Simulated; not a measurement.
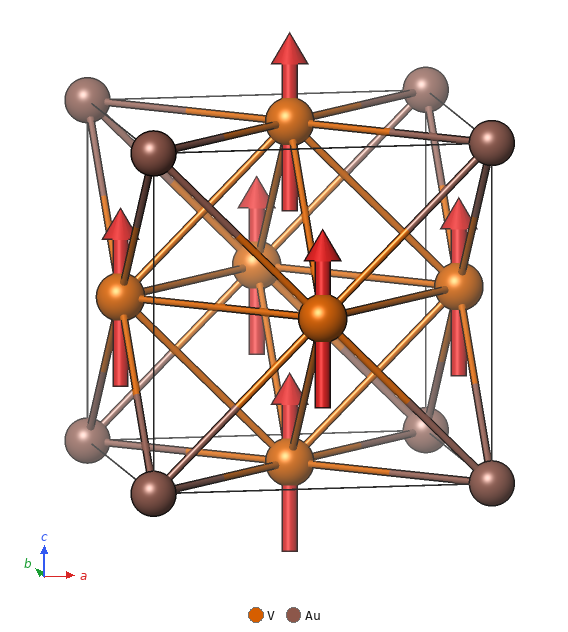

We look at a ball-and-stick model of the crystal slightly off an axis. The wireframe shows the simulation cell. Arrows are the site magnetic moments above 0.25 μB; longer means larger, and red and blue are up and down (without spin-orbit coupling the axis itself is arbitrary).

This is the state reached for V3Au. Electronic-structure method: DFT PBEsol, scalar-relativistic, plane waves, PAW. Parameters: a kinetic-energy cutoff of 420 eV, 10×10×10 k-mesh, Gaussian smearing of 0.1 eV, collinear spins.

> Read the magnetic state from the picture.

Ferromagnetic (within this cell). Site moments: 3 V +0.5 μB. The net spin moment of the whole cell is 1.6 μB.

The initial geometry was a structure as deposited in the Crystallography Open Database, with elements exchanged, so it need not be a known form of the compound. The cell was then strained or its atoms displaced on purpose. A calculation with the program used it as input.

At this level of theory the cell isn't at rest (stretched, at -23 GPa), so its distances can differ from those at equilibrium, the more so the softer the solid, and its magnetic state may change on relaxation.

Run time: the PBEsol single point behind this (4 atoms in its input) took 26 s (wall time) on one thread (processor not recorded). The program was a development build.
